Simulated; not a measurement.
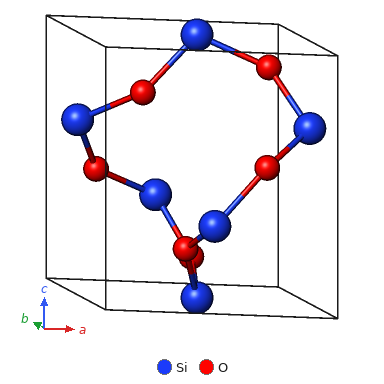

System: SiO₂, space group P3_121 (No. 152). The picture shows the conventional cell.

Structure:
```cif
data_structure
_symmetry_space_group_name_H-M 'P 1'
_symmetry_Int_Tables_number 1
_cell_length_a 4.9528
_cell_length_b 4.9528
_cell_length_c 5.4444
_cell_angle_alpha 90.000
_cell_angle_beta 90.000
_cell_angle_gamma 120.000
_cell_volume 115.66
loop_
_atom_site_label
_atom_site_type_symbol
_atom_site_fract_x
_atom_site_fract_y
_atom_site_fract_z
_atom_site_occupancy
Si1 Si 0.52914 0.52914 0.00000 1
Si2 Si 0.00000 0.47086 0.66667 1
Si3 Si 0.47086 0.00000 0.33333 1
O1 O 0.26603 0.41268 0.78624 1
O2 O 0.58732 0.85335 0.11957 1
O3 O 0.14665 0.73397 0.45291 1
O4 O 0.41268 0.26603 0.21376 1
O5 O 0.73397 0.14665 0.54709 1
O6 O 0.85335 0.58732 0.88043 1
```

How it was computed, with an electronic-structure code: perturbation theory at the zone centre of a relaxed insulator, optical modes (intensities summed over a level), dielectric tensors and Born charges, a negative frequency is imaginary, spin-unpolarised plane waves. Level: PBEsol.

- periodic directions: 3
- potentials: PAW
- wave cutoff: 420 eV
- k mesh: 6×6×4

What does the calculation give for the infrared spectrum of the zone-centre phonons?

The strongest infrared line is at 1044.1 cm⁻¹, followed by 1051.5 (53 % of it), 420.4 (19 % of it) and 464.4 (10 % of it).

| frequency (cm⁻¹) | degeneracy | infrared ((debye/Å)²/amu) |
| --- | --- | --- |
| 119.6 | 2 | 0.001 |
| 193.5 | 1 | 0 |
| 248.1 | 2 | 0.385 |
| 335.7 | 1 | 0 |
| 341.2 | 1 | 4.63 |
| 370.7 | 2 | 5.72 |
| 420.4 | 2 | 16.1 |
| 439.9 | 1 | 0 |
| 464.4 | 1 | 8.67 |
| 673.5 | 2 | 1.17 |
| 755.9 | 1 | 3.25 |
| 774.5 | 2 | 6.75 |
| 1044.1 | 2 | 84.9 |
| 1051.5 | 1 | 44.7 |
| 1061.1 | 1 | 0 |
| 1134.7 | 2 | 1.04 |

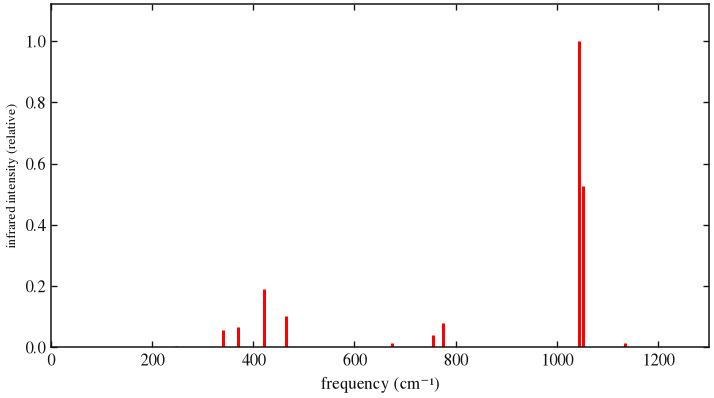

The spectrum is scaled to its strongest line. These are zero-field (TO) frequencies; inactive modes don't show.

Run time: the PBEsol phonon run behind this needed 1.8 min of wall time on 2 threads of AMD EPYC 7R13 (Zen 3), with a peak memory of 1.5 GiB. Launch command: `dft run input.yaml --threads 2 --pin off --max-ram 29491MiB --backend cpu --events-out ev --progress --plain --runs-dir out`. The host was shared with other jobs. The program was a development build.
